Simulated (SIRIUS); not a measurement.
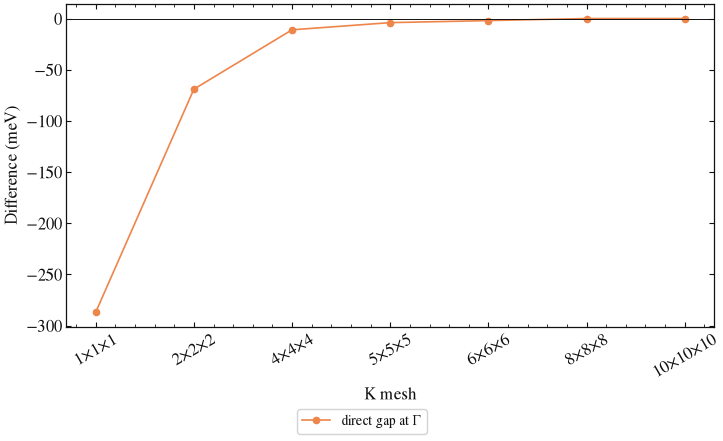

Gaps of zincblende GaAs, space group F-43m (No. 216), 2 atoms in the primitive cell (cubic a = 5.654 Å) as the k mesh is raised, all else fixed. The plot shows differences from the last run. Method: PBE, all-electron FP-LAPW, no spin polarisation, no spin-orbit coupling, Fermi-Dirac smearing of 0.05 eV (SIRIUS).

Q: How well are these gaps converged with the k mesh?

A: The direct gap at Γ starts −287 meV from the last run and stays within 10 meV of it from 5×5×5 on.

| k mesh | direct gap at Γ (eV) |
| --- | --- |
| 1×1×1 | 0.232 |
| 2×2×2 | 0.450 |
| 4×4×4 | 0.508 |
| 5×5×5 | 0.515 |
| 6×6×6 | 0.517 |
| 8×8×8 | 0.519 |
| 10×10×10 | 0.519 |

Spin-orbit coupling is left out, which matters for As. LDA, GGA and most meta-GGA functionals understate gaps.

Time and hardware: 7 timed runs behind this took 29 to 62 s of wall time each (median 35 s), on one thread of Arm Neoverse V2. The hosts were shared with other jobs.
